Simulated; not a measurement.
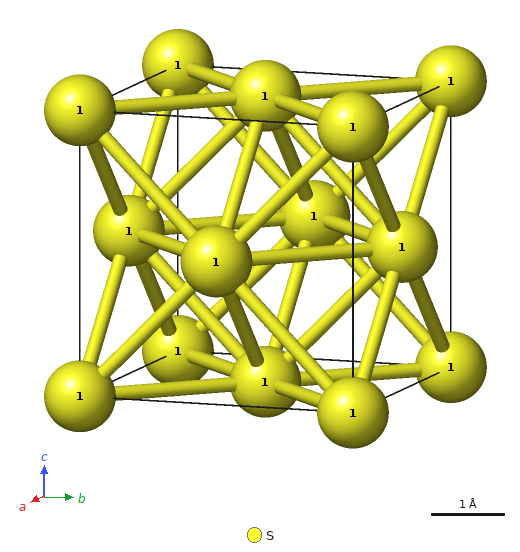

Reference structure: a symmetric starting cell of S. A ball-and-stick model of the conventional cell (4 times the calculation's cell), seen slightly off an axis. Lengths and directions refer to the drawn axes.

Computed with DFT PBE, scalar-relativistic, plane waves, PAW. (plane-wave cutoff 420 eV; k-point mesh 18 × 16 × 18; occupations gaussian; smearing width 0.1 eV; no spin polarisation)

The variant: The cell is strained by +4.0 % along [1 −1 1] and −2.0 % across it (volume −0.1 %), the atoms keeping their fractional coordinates. No relaxation follows. The starting cell wasn't computed here and needn't be at equilibrium, so the pressure needn't be due to the change alone.

The input:
```yaml
crystal:
  lattice:
    - [0.0, 1.9547624897, 1.9547624897]
    - [2.0345365034, -0.0797740138, 2.0345365034]
    - [1.9547624897, 1.9547624897, 0.0]
  atoms:
    - { symbol: S, position: [0.0, 0.0, 0.0] }
basis:
  ecutwfc: 420
kpoints:
  mp_grid: { grid: [18, 16, 18] }
hamiltonian:
  xc: pbe
scf:
  occupations: { method: gaussian, width: 0.1 }
output:
  forces: true
  stress: true
  eigenvalues: true
  populations: true
```

Launched with:
```bash
dft run input.yaml --threads 1 --pin off --max-ram 1331MiB --backend cpu --events-out ev --progress --plain --runs-dir out
```

What does the calculation give for the changed structure?

Answer. Among the bonded contacts that change: S–S 2.820 → 2.764 to 2.878 Å. The space group (tolerance 0.01 Å) goes from Fm-3m (No. 225) to R-3m (No. 166). The pressure is 0.2 GPa (not all of it need come from the change, since the unchanged cell can be under pressure at this level too). The principal stresses (compression positive) are 3.9 GPa along [1 −1 1], −1.7 GPa along [1 0 −1], −1.8 GPa along [1 2 1]. All forces vanish by symmetry.

Drawn alike, the variant:

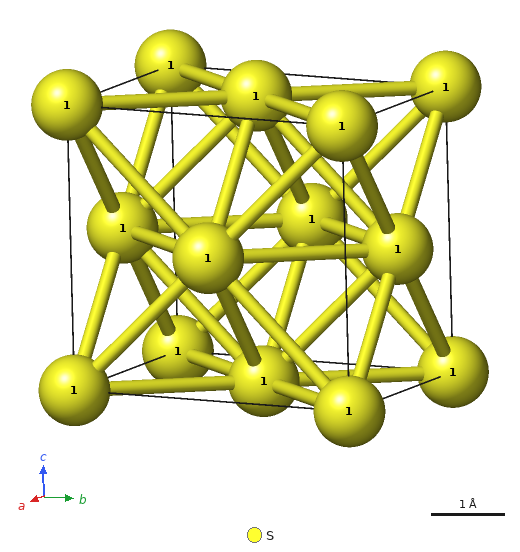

The PBE single point behind this took 29 s on one thread (processor not recorded). The program was a development build.
